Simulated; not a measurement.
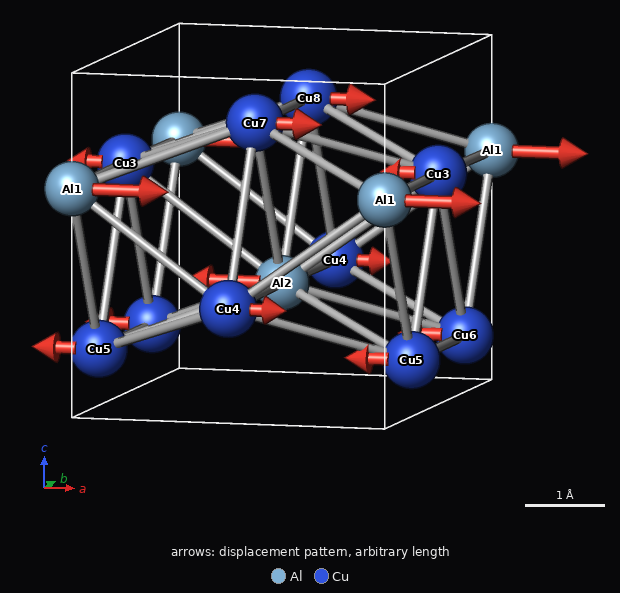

One vibrational mode of crystalline AlCu$_{3}$ at the zone centre. Displacements are drawn as red arrows; their common scale and sign are arbitrary. Style: ball-and-stick. Shown: the cell of the calculation, slightly off an axis.

Computed with DFT LDA, scalar-relativistic, plane waves, PAW.

Input file:
```yaml
crystal:
  lattice:
    - [4.1256716407, 0.0, 0.0]
    - [0.0, 5.0619979532, 0.0]
    - [0.0, 0.0, 4.4196702863]
  atoms:
    - { symbol: Al, position: [0.0, 0.0, 0.6641448876] }
    - { symbol: Al, position: [0.5, 0.5, 0.3358551124] }
    - { symbol: Cu, position: [0.0, 0.5, 0.6683992001] }
    - { symbol: Cu, position: [0.5, 0.0, 0.3316007999] }
    - { symbol: Cu, position: [0.0, 0.251094727, 0.1636947442] }
    - { symbol: Cu, position: [0.0, 0.748905273, 0.1636947442] }
    - { symbol: Cu, position: [0.5, 0.248905273, 0.8363052558] }
    - { symbol: Cu, position: [0.5, 0.751094727, 0.8363052558] }
basis:
  ecutwfc: 420
kpoints:
  mp_grid: { grid: [8, 8, 8] }
hamiltonian:
  xc: lda
scf:
  occupations: { method: fermi_dirac, width: 0.15 }
output:
  eigenvalues: true
phonons:
  method: dfpt
  eigenvectors: true
```

Command:
```bash
dft run input.yaml --threads 4 --pin off --max-ram 12288MiB --backend cpu --events-out ev --progress --plain --runs-dir out
```

The frequencies depend somewhat on the k-mesh and the smearing.

### What mode is this, and where does it lie in the spectrum?

This is the B₂g mode at 179 cm⁻¹, optical level 7 of 21, counted from below, Raman-active by symmetry. All motion is along a; atoms of one kind move against one another, with no net shift of any sublattice; the kinetic energy is shared as Cu 69 %, Al 31 %.

Timing: the LDA phonon run behind this took 8.3 min of wall time on 4 threads of Intel Xeon at 2.7 GHz, with a peak memory of 3.5 GiB. The host was shared, and the program was a development build.
